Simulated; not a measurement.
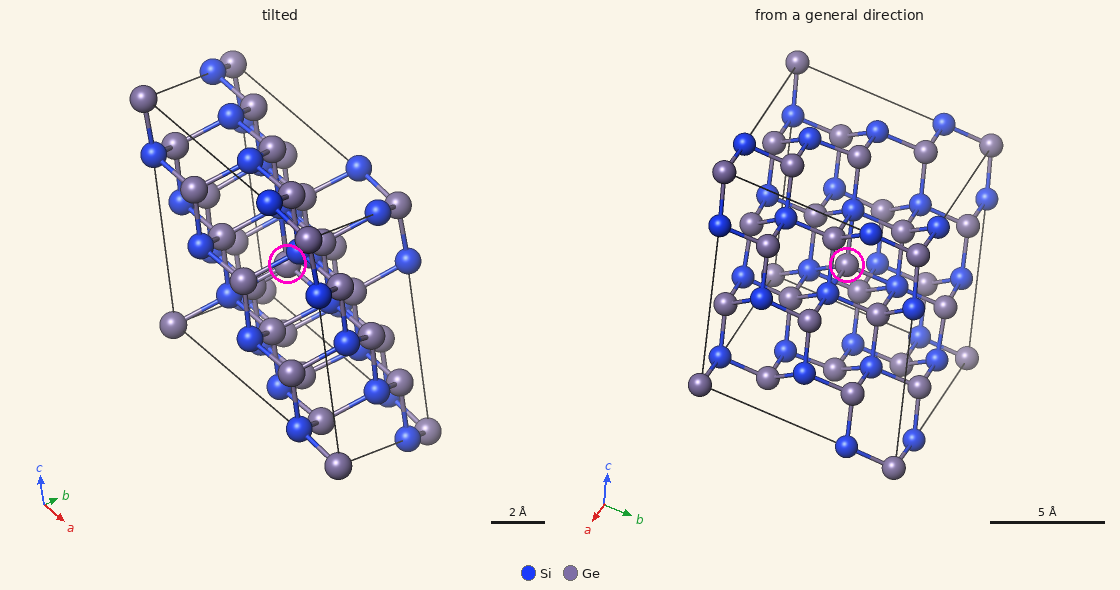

Drawn in the ball-and-stick manner and seen slightly off an axis and from a general direction. The edges of the supercell are marked. The host is SiGe, in a cell of 32 sites, and the cell is neutral. A ring marks the defect's site.

**What imperfection does the supercell contain?**

An interstitial germanium atom. It is bonded to four Si in a tetrahedral arrangement at about 2.5 Å.

The atoms were relaxed in the host's cell with the program, DFT PBE, scalar-relativistic, plane waves, PAW.

The PBE relaxation behind this (33 atoms in its input) needed 21 s on 4 threads (processor not recorded). The program was a development build.
